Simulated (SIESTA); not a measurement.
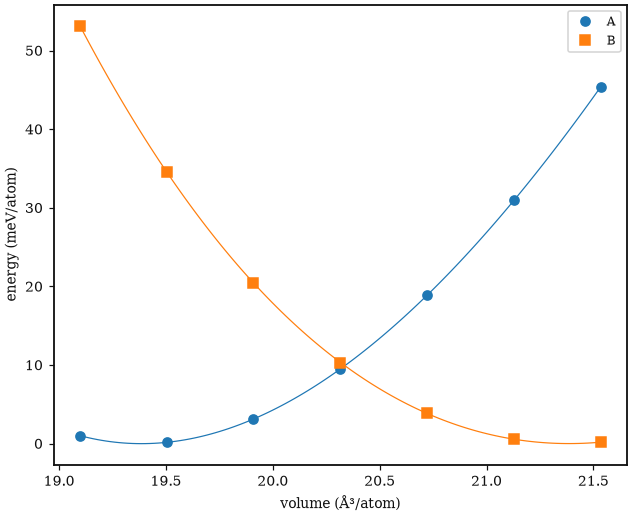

The figure compares two calculations of the energy against volume, each curve from its own zero. The first is for PbClF, space group P4/nmm (No. 129).

The cell holds 6 atoms.

Calculation (SIESTA 5.4.2): DFT in numerical atomic orbitals with pseudopotentials, no spin polarisation; energies at scaled volumes of the given cell, shape and fractions fixed, counted from the fit's minimum, third-order Birch-Murnaghan fit. Level: LDA.

k mesh 5×5×3; occupations Fermi–Dirac; smearing width 0.05 eV; potentials PseudoDojo 0.4 standard, converted to PSML, two zetas on semicore shells; program settings basis DZP, mesh cutoff 800 Ry.

In the second, the level changes from LDA to PBE. The second calculation uses k mesh 7×7×4.

**Which of A and B is the second calculation, and what did the change do?**

B. The equilibrium volume rises from 19.39 to 21.39 Å³/atom (+10 %) and the bulk modulus falls from 74.4 to 56.1 GPa (−25 %). As usual, the local density approximation binds more tightly than this gradient-corrected functional.

For both, limits of the calculation: mulliken charges of long orbitals; spin-orbit coupling left out, heavy elements; the atomic fractions, and in a volume scan the shape, are frozen while scaling, which makes layered, chain and framework solids too stiff.

V0 and the bulk modulus come from third-order Birch–Murnaghan fits.

Wall time of the runs with 6 atoms in the input: LDA single point (7 runs), 68 to 81 s each; PBE single point (7 runs), 81 s to 1.8 min each; LDA equation of state, 8.6 min; PBE equation of state, 11 min. They ran on one thread of Intel Xeon 6975P-C (Granite Rapids). Each time covers all that its run computed. The hosts were shared with other jobs.
